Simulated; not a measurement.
**Run report: Ti, single-point calculation**

System: Ti (P-1, 6 atoms in the cell).
Method: DFT, PBE, plane waves, PAW, spin-polarised.

The structure derives from a Materials Project entry. Some settings of this run were made unusual or wrong on purpose. Figures and captions count atoms from 1; the log counts them from 0 in places.

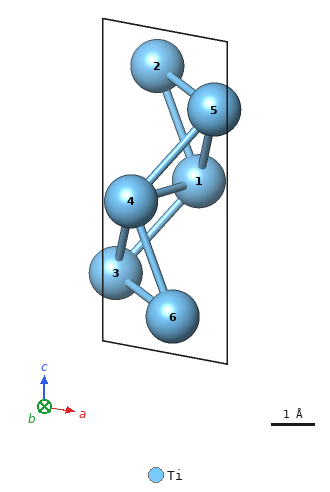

**Figure 1.** The input geometry (ball-and-stick view of the reduced cell, along the b axis; atoms are numbered from 1 in the order of the input). An atom can appear more than once, as a periodic image. Near neighbours in the periodic cell (some may lie outside the picture): Ti has 12 Ti at 2.79 to 2.98 Å.

Input:
```yaml
crystal:
  lattice:
    - [5.4700934673, -2.767e-07, 0.0017735997]
    - [-2.7350471487, 8.2051403712, 0.0016736229]
    - [-1.611350271, 1.0528961371, 2.2769317785]
  atoms:
    - { symbol: Ti, position: [0.2505882697, 0.4490173302, 0.5733084594] }
    - { symbol: Ti, position: [0.2505882697, 0.1156839968, 0.5733084594] }
    - { symbol: Ti, position: [0.2505882697, 0.7823506635, 0.5733084594] }
    - { symbol: Ti, position: [0.7494117303, 0.5509826698, 0.4266915406] }
    - { symbol: Ti, position: [0.7494117303, 0.2176493365, 0.4266915406] }
    - { symbol: Ti, position: [0.7494117303, 0.8843160032, 0.4266915406] }
basis:
  ecutwfc: 420
kpoints:
  mp_grid: { grid: [7, 5, 15] }
hamiltonian:
  xc: pbe
scf:
  occupations: { method: gaussian, width: 0.1 }
  max_iter: 50
output:
  forces: true
  eigenvalues: true
  stress: true
magnetization:
  spin_polarized: true
  initial_magnetization: 15
```

Machine: 8 threads of Intel Xeon @ 2.50GHz (Skylake/Cascade Lake), 192 GiB of memory available, shared host.

Command:
```bash
dft run input.yaml --threads 8 --pin off --max-ram 20480MiB --backend cpu --events-out ev --progress --plain --runs-dir out
```

The program's output:
```
Warning: where an SCF of this run starts from atoms to list the orders of its open shells, Ti (sites 0, 1, 2, 3, 4, 5, from 0) starts with 2.00 μB on its 3d shell, in the place of the 2.50 μB that the deck gives it: its open shells can hold no more by Hund's first rule. To start from spheres of the given moment, type scf.initial_density.shell_occupations: []
Engine: dft, x86_64-unknown-linux-gnu
Pseudopotentials: kind: paw
Pseudopotential: Ti, paw, valence charge 12, recommended cutoff 420 eV (normal), Ti.paw
Functional definition: PBE
  parameter kappa = 0.804
  parameter beta = 0.06672455060314922
  exchange = pbe_x(kappa = kappa, mu = beta*pi^2/3)
  correlation = pbe_c(beta = beta)
Crystal: 6 atoms, lattice volume = 102.204 Å³
Basis set: ecut = 420 eV, 1993 PW (Γ), exchange–correlation on 80×120×40 points (8 copies of the dense FFT grid, shifted against one another)
Bands: 53, of which v1, the nominal top of the filled ones, is band 36 counted from 1 (35 counted from 0)
Symmetry: 6 space group operations
Space group: P-1 (ITA 2), of the structure as read, at distance tolerance 4.7e-5 Å
Magnetic group: BNS 2.4 (UNI 4), of the structure as read, at distance tolerance 4.7e-5 Å
k-points: 263 of 525
Non-local potential: Ti, projectors of the file, l = 0: 3, l = 1: 2, l = 2: 3, l = 3: 1
PAW form: soft (Blöchl's): semilocal exchange-correlation on the pseudo side does not see the compensation charge
PAW one-centre angular grid: Ti, 590 points (default); XC on 64 Gauss nodes
Initial density: superposition of atomic densities (chi_scale 0.1, normalization cell)
Starting moments: Σ|m| = 15 μB on 6 of 6 sites
Initial wavefunctions: pseudopotential atomic-orbital guess
Functional: x = pbe(κ = 0.804, μ = 0.2195149727645171), c = pbe(β = 0.06672455060314922)
iter 1 solved again at ethr=5.89e-4 eV; its pass at ethr=3.10e-3 eV (dr2=4.24e-1 eV) is discarded
SCF iter   1: F=—  HF=-14989.493969 eV  |F-HF|=—  |Δ(HF+E_count)|=         —  Δρ=3.04e-2 (↑3.04e-2 ↓1.66e-2)  dr2=4.27e-1  dr2_m=4.65e-1  M=15.000 μB ∫|m|=15.000 μB  β_m=0.30  ethr=5.89e-4  ⟨swp⟩=1.0  Hψ=124944  notcnv=0
Mixer restart at iter 1: flushing history
preconditioner: auto → Kerker (q_TF=auto, 2.574 Å⁻¹)  [metal: Δε(μ)=0.000 eV  Ē_g=3.856 eV  σ=0.100 eV  W_gap=0.00  n_scr=32 (ndim 8)  ℏωp=18.0 eV  f_vac=0.000  D(μ)=8.42/eV (n_scr^D=100)]
spin=Collinear: Kerker preconditioning applied to the charge; magnetization (m = ρ↑ − ρ↓) channel mixes plain (no charge-response kernel on spin).
SCF iter   2: F=—  HF=-15000.833230 eV  |F-HF|=—  |Δ(HF+E_count)|=         —  Δρ=1.16e-1 (↑1.16e-1 ↓8.04e-2)  dr2=2.54e0  dr2_m=8.80e0  M=1.834 μB ∫|m|=1.835 μB  β_m=0.30  ethr=5.89e-4  ⟨swp⟩=2.0  Hψ=37420  notcnv=0  defer=1
Mixer restart at iter 2: flushing history
SCF iter   3: F=—  HF=-14999.036812 eV  |F-HF|=—  |Δ(HF+E_count)|=    1.80e0  Δρ=8.22e-2 (↑8.22e-2 ↓6.13e-2)  dr2=1.08e0  dr2_m=4.70e0  M=1.426 μB ∫|m|=1.428 μB  β_m=0.65  ethr=5.89e-4  ⟨swp⟩=3.0  Hψ=55530  notcnv=0  defer=4
SCF iter   4: F=—  HF=-14997.908025 eV  |F-HF|=—  |Δ(HF+E_count)|=    1.13e0  Δρ=6.03e-3 (↑4.13e-3 ↓6.03e-3)  dr2=1.15e-2  dr2_m=2.12e-2  M=0.193 μB ∫|m|=0.202 μB  β_m=0.73  ethr=5.89e-4  ⟨swp⟩=2.4  Hψ=52135  notcnv=0  defer=1064
SCF iter   5: F=—  HF=-14997.925830 eV  |F-HF|=—  |Δ(HF+E_count)|=   1.78e-2  Δρ=8.35e-4 (↑6.48e-4 ↓8.35e-4)  dr2=1.30e-3  dr2_m=2.15e-4  M=0.040 μB ∫|m|=0.049 μB  β_m=0.86  ethr=1.59e-5  ⟨swp⟩=2.8  Hψ=52514  notcnv=0  defer=3151
SCF iter   6: F=—  HF=-14997.925853 eV  |F-HF|=—  |Δ(HF+E_count)|=   2.33e-5  Δρ=2.07e-4 (↑1.47e-4 ↓2.07e-4)  dr2=8.11e-5  dr2_m=1.49e-5  M=0.009 μB ∫|m|=0.013 μB  β_m=0.93  ethr=1.80e-6  ⟨swp⟩=2.0  Hψ=34288  notcnv=0  defer=3150
SCF iter   7: F=—  HF=-14997.925903 eV  |F-HF|=—  |Δ(HF+E_count)|=   4.98e-5  Δρ=6.83e-5 (↑6.83e-5 ↓6.74e-5)  dr2=1.38e-5  dr2_m=7.85e-7  M=0.002 μB ∫|m|=0.003 μB  β_m=0.97  ethr=1.13e-7  ⟨swp⟩=2.6  Hψ=48462  notcnv=0  defer=3150
SCF iter   8: F=—  HF=-14997.925904 eV  |F-HF|=—  |Δ(HF+E_count)|=   1.60e-6  Δρ=2.29e-5 (↑1.14e-5 ↓2.29e-5)  dr2=7.77e-7  dr2_m=1.01e-7  M=0.000 μB ∫|m|=0.001 μB  β_m=0.98  ethr=1.92e-8  ⟨swp⟩=2.0  Hψ=43277  notcnv=0  defer=3150
SCF iter   9: F=—  HF=-14997.925905 eV  |F-HF|=—  |Δ(HF+E_count)|=   5.01e-7  Δρ=3.14e-6 (↑3.14e-6 ↓2.23e-6)  dr2=2.36e-8  dr2_m=1.60e-9  M=-0.000 μB ∫|m|=0.000 μB  β_m=0.99  ethr=1.08e-9  ⟨swp⟩=2.8  Hψ=50880  notcnv=0  defer=3150
SCF iter  10: F=—  HF=-14997.925905 eV  |F-HF|=—  |Δ(HF+E_count)|=   4.94e-9  Δρ=3.56e-7 (↑3.56e-7 ↓3.54e-7)  dr2=2.64e-10  dr2_m=3.35e-11  M=0.000 μB ∫|m|=0.000 μB  β_m=1.00  ethr=3.27e-11  ⟨swp⟩=2.9  Hψ=50303  notcnv=0  defer=3150
SCF iter  11: F=-14997.925905 eV  HF=-14997.925905 eV  |F-HF|=1.82e-12  |Δ(HF+E_count)|=  1.46e-11  Δρ=9.94e-8 (↑9.84e-8 ↓9.94e-8)  dr2=1.23e-11  dr2_m=3.93e-12  M=0.000 μB ∫|m|=0.000 μB  ethr=1.00e-12  ⟨swp⟩=4.8  Hψ=94745  notcnv=0
SCF 1 converged in 11 iterations: F = -14997.925905 eV  dr2 = 1.23e-11
  greatest PAW one-centre occupation: 0.999 electrons in one spin orbital (limit 2), on the Ti atom at site 5 (counted from 0), in its partial waves of l = 0
```

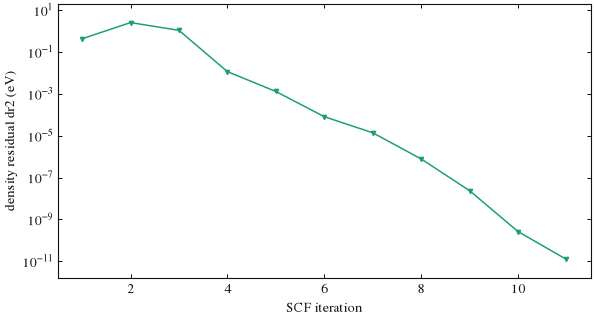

**Figure 2.** Convergence of the self-consistent field: density residual dr2 against the SCF iteration. The residual comes down, with one marked jump up, by a factor of about 6, at step 2.

```
the search or the solves at the SCF's close seem to have found levels that the self-consistency loop had missed (the run counts 1). By its estimate they hold under 1e-12 electrons; where the run keeps them, the occupations were computed again with them
WARN: the starting moments were not kept: the SCF closed with an absolute magnetisation of 5.5e-6 μB, where they sum to 15 μB in size (6 sites). That is at most 0.1 of that sum. Measured as dr2_m measures the in/out step, that magnetisation stands 1.2e-12 eV from none, at or under the dr2_threshold of 1.0e-7 eV: it is no larger than a step whose dr2_m would equal this threshold. The system may hold no moment; this SCF shows only that its start led to no more than that. To try another start: raise the starting moments (crystal.atoms[].spin, magnetization.per_species, magnetization.initial_magnetization, or on a non-collinear deck that types none of these the spinor_matrix: blocks that start its atoms; where the total moment is fixed, keep their sum and leave initial_magnetization as it is; typed ones take the place of any that the run laid by itself, positive ones on a crystal's lanthanoids without a Hubbard term where scf.initial_density.shell_occupations: [] is typed) or, if the notice of its spin-set hold's release reads "site moments contracting" or "site moments show no strong build", lengthen the hold (scf.mixing.spin_hold: { on: { confirm: 4 } }). Each may lead to a state that holds a moment. A second SCF, from the converged charge density, with the starting moments and any scf.initial_density.shell_occupations laid on it anew, would have followed, and was not run: the deck does not ask for one (magnetization.retry_lost_moments is false, the default). To let it run, set magnetization.retry_lost_moments: true and run the deck again, where that key's refused combinations let it; where memory then withholds it, that run's warning says so.
SCF converged after 11 iterations
Magnetization: 0.0000 μB (36.0000 up, 36.0000 down)
Absolute magnetization: 0.0000 μB (∫|ρ↑−ρ↓|, with the PAW one-centre terms)
Spin contamination: 0.0000 ħ² per cell (⟨S²⟩ above its minimum at these occupations)
Per-site moments (μB) at R_I (Å): [(4.1204451964222876e-7, 1.151365191393787), (4.1204451980352723e-7, 1.1513651913937868), (4.1204451983728594e-7, 1.1513651913937868), (4.120445197921738e-7, 1.151365191393787), (4.1204451969419063e-7, 1.1513651913937868), (4.1204451988293826e-7, 1.1513651913937868)]
Free energy (F): -14997.925905 eV
Harris-Foulkes:  -14997.925905 eV  (|F-HF|=1.82e-12)
Internal energy: -14997.892477 eV  (E = F + TS)
E sigma→0 (E₀):  -14997.909191 eV
Entropy (-TS):   -0.033428 eV (-5.571 meV/atom)
Fermi energy:    13.672400 eV
--- Per-component energies (eV) ---
  E_band       = -921.011201
  E_kinetic    = 1637.557267
  E_local      = -4816.709721  (includes V_loc(G=0)·N_el)
  E_nonlocal   = 48.687333
  E_hartree    = 1984.291199
  E_xc         = -585.845920
  E_vxc        = -733.038217  (∫ρ·V_xc dr)
  E_paw        = -6285.981649  (= ΣΔE_a)
  E_vpaw       = -1026.091023  (= ΣTr[D̂ρ^β])
  E_aug_tail   = 0.000718  (compensation charges beyond the density's cutoff)
  E_ewald      = -6979.891703
  E_smearing   = -0.033428  (= −TS)
  E_closure    = -0.000000  (closes the sum)
  Σ components = -14997.925905   (vs F -14997.925905, Δ=0.00e0)
--- Forces (eV/Å), atoms counted from 1 ---
  atom   1  Ti    -0.00051606    -0.00105280    -0.00009668
  atom   2  Ti    -0.00051606    -0.00105280    -0.00009668
  atom   3  Ti    -0.00051606    -0.00105280    -0.00009668
  atom   4  Ti     0.00051606     0.00105280     0.00009668
  atom   5  Ti     0.00051606     0.00105280     0.00009668
  atom   6  Ti     0.00051606     0.00105280     0.00009668
  max |Σ_I F_I| component: 4.34e-19 eV/Å
--- Stress (GPa, compression-positive) ---
        2.175845       2.061024      -0.008414
        2.061024       4.883397       0.009870
       -0.008414       0.009870       0.005426
  P = ⅓ Tr σ = 2.3549 GPa (23.549 kbar)
--- Band table (eV; the first three rows and the last of 526) ---
  k-point 0 ↑: bands = ["-43.0884", "-42.9934", "-42.9934", "-42.9324", "-42.9014", "-42.9014", "-19.7247", "-19.5103", "-19.5103", "-19.4153", "-19.4153", "-19.2879", "-19.2879", "-19.1980", "-19.1980", "-19.0703", "-19.0479", "-19.0479", "-19.0094", "-19.0088", "-19.0088", "-18.9608", "-18.9393", "-18.9046", "7.4659", "10.1238", "10.1238", "10.9714", "11.8656", "11.8656", "12.1477", "12.1477", "13.1875", "13.1875", "14.1632", "14.1632", "14.1824", "14.5516", "14.5760", "14.5760", "14.6001", "14.7712", "14.8277", "14.9930", "14.9930", "15.1647", "15.1921", "15.5517", "16.2507", "16.2507", "16.4340", "16.4340", "16.5619"]
  k-point 1 ↑: bands = ["-43.0826", "-43.0009", "-42.9812", "-42.9323", "-42.9070", "-42.8988", "-19.7088", "-19.5230", "-19.5140", "-19.4149", "-19.3697", "-19.3387", "-19.2656", "-19.2146", "-19.1688", "-19.0854", "-19.0577", "-19.0489", "-19.0295", "-19.0173", "-19.0064", "-18.9851", "-18.9472", "-18.9099", "7.6223", "9.8668", "10.5390", "11.0596", "11.8594", "11.9628", "12.0018", "12.3291", "13.1178", "13.1235", "14.0355", "14.0497", "14.1891", "14.2536", "14.4851", "14.5902", "14.6349", "14.7845", "14.7994", "14.9592", "15.0632", "15.1639", "15.2486", "15.5603", "15.9083", "16.1409", "16.4666", "16.4847", "16.6660"]
  k-point 2 ↑: bands = ["-43.0662", "-43.0023", "-42.9664", "-42.9318", "-42.9146", "-42.8994", "-19.6658", "-19.5302", "-19.5261", "-19.4028", "-19.3550", "-19.3242", "-19.2741", "-19.2404", "-19.1342", "-19.1282", "-19.0898", "-19.0675", "-19.0563", "-19.0507", "-19.0308", "-19.0120", "-18.9615", "-18.9248", "8.0751", "9.7994", "11.0325", "11.3059", "11.8936", "12.0422", "12.0802", "12.4262", "12.9740", "12.9964", "13.5545", "13.7579", "13.8898", "14.1646", "14.4220", "14.4536", "14.5543", "14.6983", "14.8764", "15.0060", "15.0323", "15.2642", "15.4445", "15.6512", "15.6519", "16.1526", "16.4474", "16.5143", "16.9255"]
  k-point 262 ↓: bands = ["-43.0409", "-42.9743", "-42.9671", "-42.9670", "-42.9433", "-42.9113", "-19.5771", "-19.5088", "-19.4938", "-19.4804", "-19.4064", "-19.2355", "-19.1916", "-19.1852", "-19.1674", "-19.1392", "-19.0967", "-19.0844", "-19.0468", "-19.0463", "-19.0317", "-18.9991", "-18.9817", "-18.9480", "8.6339", "10.3074", "10.5414", "10.8006", "11.3444", "11.5377", "12.5671", "12.6902", "13.2165", "13.2581", "13.5667", "13.9458", "13.9647", "14.0574", "14.2450", "14.4647", "14.6361", "14.6517", "14.7122", "14.7398", "14.8549", "14.8614", "15.5576", "15.8339", "15.9884", "16.3038", "16.4989", "16.6385", "16.6571"]
```

What the run reported:

- outcome: converged
- space group (tolerance 0.01 Å): P-1 (2)
- electrons treated: 72
- free energy: −14997.9259 eV
- Fermi energy: 13.672 eV
- gap on the k-point mesh: none (metallic)
- net moment of the cell: 0.00 μB
- integrated absolute moment: 0.00 μB
- pressure: 2.35 GPa
- largest force (length of the vector): 0.001 eV/Å
- wall time: 55 s (CPU time 6.4 min)
- peak memory: 2 GiB

This input holds a deliberate fault: a spin that needn't suit the system (`magnetization`). It hardly changed the energy here: the run converged to that of the sound run within 1 meV per atom. The program warns: starting moments were lost or changed.
